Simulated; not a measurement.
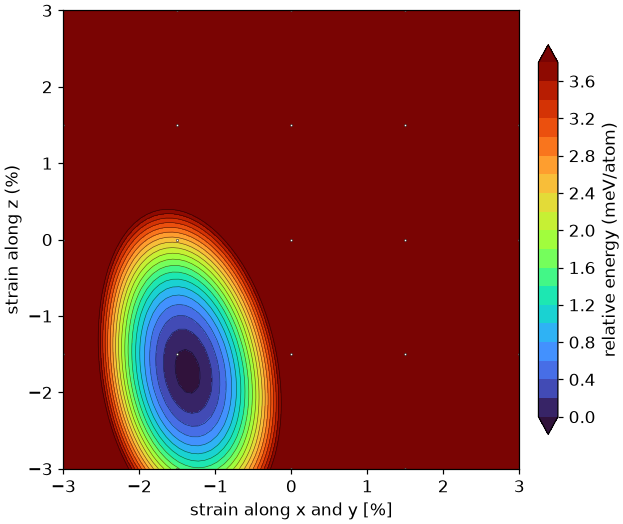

Be₃N₂ (P-3m1, No. 164; 5 atoms in the cell). The cell is strained homogeneously, by one strain along x and y and another along z, with fractional coordinates fixed (x along [1 0 0], z along [0 0 1] of the conventional cell). The first coordinate is: strain along x and y; the second: strain along z. The grid has 5 × 5 points. Points are written as (first, second). Energies are in meV/atom, from the lowest grid point. The reference cell is the one listed in the database, not relaxed at this level. All numbers below come from DFT LDA, scalar-relativistic, plane waves, PAW. Settings: cutoff 420 eV, k-mesh 9×9×6 in the order of the run's cell vectors, gaussian smearing 0.05 eV, no spin polarisation.

Drawn: filled contours, dots at the grid points, one colour for all values above the top of the scale. Between grid points the surface is interpolated.

> Estimate the clamped-ion elastic constants that this map fixes.

With the cell volume of 32.1 Å³, the curvatures of the interpolated surface at its minimum give C₁₁ + C₂₂ + 2C₁₂ ≈ 1400 GPa, C₃₃ ≈ 470 GPa and C₁₃ + C₂₃ ≈ 157 GPa (clamped ions, Cartesian axes of the cell). A stretch of 1 % along z with free sides (kept equal in x and y) would change the in-plane lengths by about −0.11 %.
